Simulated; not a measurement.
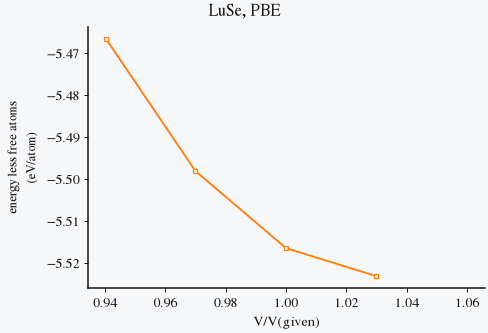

Plotted: energy less free atoms against V/V(given) for LuSe, space group Fm-3m (No. 225).

Cell as given: a = 3.943 Å, b = 3.943 Å, c = 3.943 Å, α = 60.00°, β = 60.00°, γ = 60.00°; 2 atoms.

Method: periodic Kohn-Sham DFT of a crystal at fixed atoms, scaled to the stated factor times the given cell, energy less spherical unpolarised free atoms. Level: PBE.

```
           setting              value
            method  all-electron LAPW
        relativity             scalar
            k mesh              9×9×9
       occupations        Fermi–Dirac
    smearing width            0.02 eV
basis error target       1 (meV/atom)
           nucleus           Gaussian
```

V(given) is 21.67 Å³/atom.

The point at V/V(given) 1.060 is left out of the plot. What does the calculation give there?

| V/V(given) | energy less free atoms (eV/atom) |
| --- | --- |
| 1.060 | −5.5202 |

Caveats: no spin-orbit coupling on heavy atoms.

Cost: 5 timed runs behind this (inputs of 2 atoms) needed 14 to 34 s of wall time each (median 17 s), on one thread (processor not recorded). Launch command: `dft run input.yaml --threads 1 --pin off --max-ram 2048MiB --backend cpu --events-out ev --progress --plain --runs-dir out`. The program was a development build.
